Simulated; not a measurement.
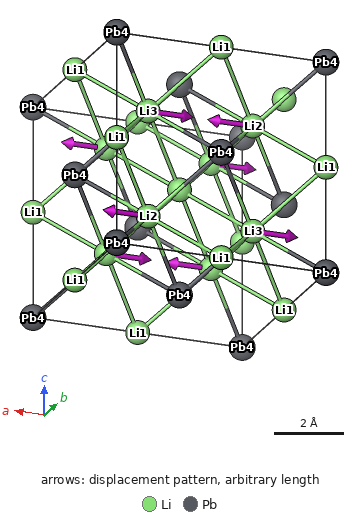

One vibrational mode of a crystal of Li3Pb at the zone centre. The purple arrows give the relative displacements of the atoms. A ball-and-stick model of the conventional cell (4 times the calculation's cell), seen from a free direction. Lengths and directions refer to the drawn axes.

The calculation used an electronic-structure code, DFT PBEsol, scalar-relativistic, plane waves, PAW. Settings: plane-wave cutoff 420 eV; k-point mesh 12 × 12 × 12; occupations fermi dirac; smearing width 0.15 eV; no spin polarisation.

The frequencies depend somewhat on the k-mesh and the smearing.

### Describe the mode and give its frequency.

This is the T₂g mode (triply degenerate; one member of the set is drawn) at 9.1 THz, optical level 2 of 3, counted from below, Raman-active by symmetry. The Li (4b) and Pb atoms stay at rest; all motion is along a; atoms of one kind move against one another, with no net shift of their sublattice.

Run time: a run of the PBEsol phonon calculation behind this took 60 s on one thread of Arm Neoverse V2, with a peak memory of 0.87 GiB. The host was shared, and the program was a development build.
